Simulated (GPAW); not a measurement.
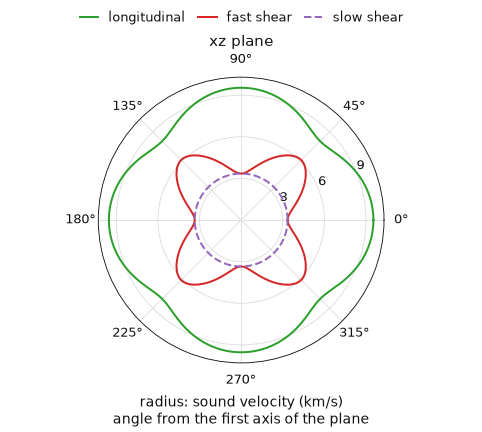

How it was computed, with GPAW 26.7.0: PAW DFT in plane waves, on a grid or in atomic orbitals, no spin polarisation; elastic constants in Voigt order on the axes of the given cell. Level: r2SCAN.

k mesh 8×8×8; occupations Fermi–Dirac; smearing width 0.05 eV; potentials GPAW PAW data sets (gpaw data 1.2.1); wave cutoff 800 eV; read at relaxed cell; program settings basis pw, grid held yes.

Starting cell:
```yaml
crystal:
  lattice:
    - [0.00000, 2.54014, 2.54014]
    - [2.54014, 0.00000, 2.54014]
    - [2.54014, 2.54014, 0.00000]
  atoms:
    - { symbol: Zr, position: [0.00000, 0.00000, 0.00000] }
    - { symbol: O, position: [0.75000, 0.75000, 0.75000] }
    - { symbol: O, position: [0.25000, 0.25000, 0.25000] }
```

Figure. Sound velocities against the direction of travel in the xz plane, from the elastic constants and the density for ZrO₂, space group Fm-3m (No. 225).

The cell shown is the relaxed one, at which the result was read.

Along x the longitudinal wave runs at 9.53 km/s and the transverse ones at 3.35 and 3.35 km/s, the same along y and z; along x + y they run at 8.04, 6.12 and 3.35 km/s (density 6.24 g/cm³). Over all directions E runs from 192 to 537 GPa, a ratio of 2.8, a strong anisotropy. E is 537 GPa along x, y and z alike, and 192 GPa along the body diagonal x + y + z. The Hill averages are K = 256 GPa and G = 116 GPa; K/G = 2.20.

The r2SCAN elastic-constant run behind this (3 atoms in its input) took 24 min on one thread of Arm Neoverse V2. The host was shared with other jobs, which can slow a run.
